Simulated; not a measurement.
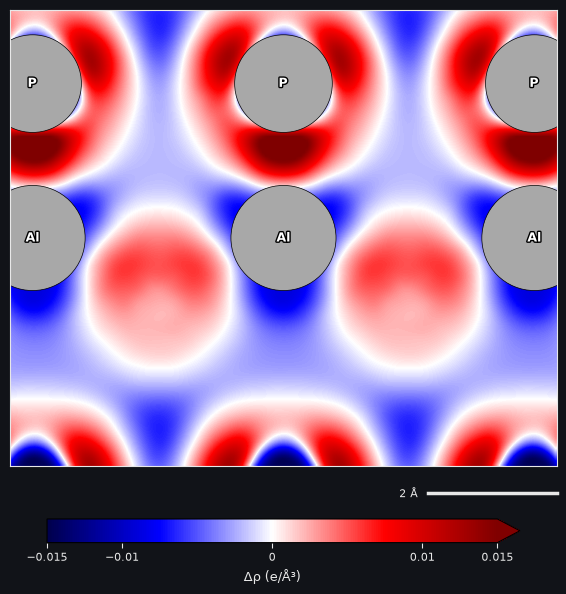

AlP. Difference of the valence pseudo-densities of two functionals at the same geometry, on the (100) plane of the calculation cell: r2SCAN less PBEsol.

Both computed with an electronic-structure code (plane waves, PAW), on the same k-point mesh. Grey discs cover the atomic cores.

Q: What does the difference map show?

A: Against PBEsol, r2SCAN gives more density around P (+0.008 e/Å³ on average at 0.9 Å from the nucleus) and a change of +0.015 e/Å³ at the midpoint of Al–P.

Of two timed runs behind this, the shorter took 72 s of wall time and the longer 93 s, on one thread of Intel Xeon Platinum 8488C (Sapphire Rapids). Shared hosts; development build.
